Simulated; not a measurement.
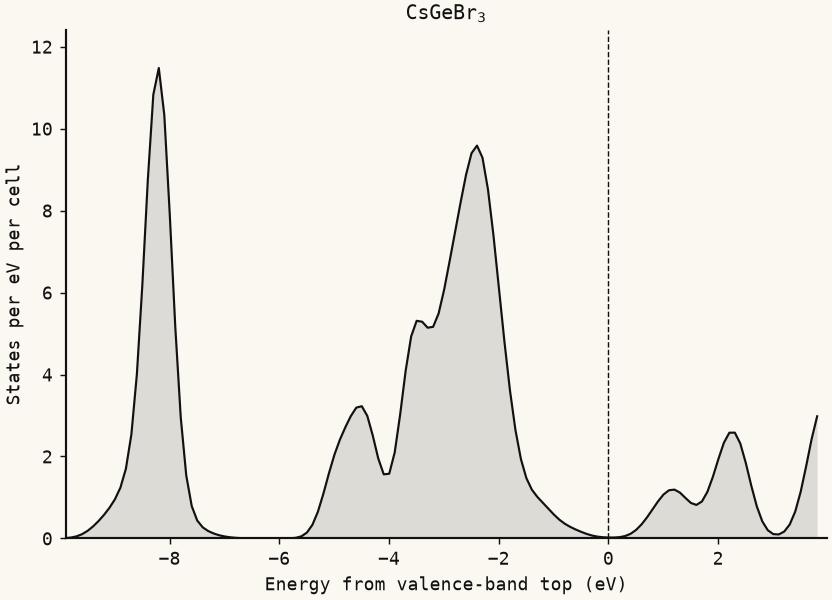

Density of states. Energies are counted from the top of the valence band. The DOS curve is built from the levels of the k mesh with Gaussians 0.55 eV wide, which also blur the band edges; ripples of that width can come from the mesh.

System: cubic perovskite-type CsGeBr₃, space group Pm-3m, 5 atoms in the cell, relaxed with r2SCAN.

Space group Pm-3m (No. 221). a = 5.557 Å, b = 5.557 Å, c = 5.557 Å, α = 90.00°, β = 90.00°, γ = 90.00°
```json
{"atom": "Cs", "site": "1a", "symmetry": "m-3m", "x": "0.0000", "y": "0.0000", "z": "0.0000"}
{"atom": "Ge", "site": "1b", "symmetry": "m-3m", "x": "0.5000", "y": "0.5000", "z": "0.5000"}
{"atom": "Br", "site": "3c", "symmetry": "4/mm.m", "x": "0.5000", "y": "0.5000", "z": "0.0000"}
```

Computed with an electronic-structure code: PBE, built-in PAW set, no spin polarisation, no spin-orbit coupling, 6×6×6 k mesh, 420 eV cutoff, Fermi-Dirac smearing of 0.02 eV.

Is there a gap at the Fermi level, and how wide?

Answer. There is a gap; over the k points computed it is 0.63 eV (direct to within 0.02 eV).

Spin-orbit coupling is left out, which matters for Br and Ge. LDA, GGA and most meta-GGA functionals understate gaps. The cell comes from a database of computed structures, and whether it is the stable form of this composition wasn't checked.

Run time: the PBE band structure behind this (5 atoms in its input) took 4.1 s on 4 threads of Arm Neoverse V1, with a peak memory of 0.52 GiB. Command: `dft run input.yaml --threads 4 --pin off --max-ram 5529MiB --backend cpu --events-out ev --progress --plain --runs-dir out`. The host was shared, so the time is rough. The program was a development build.
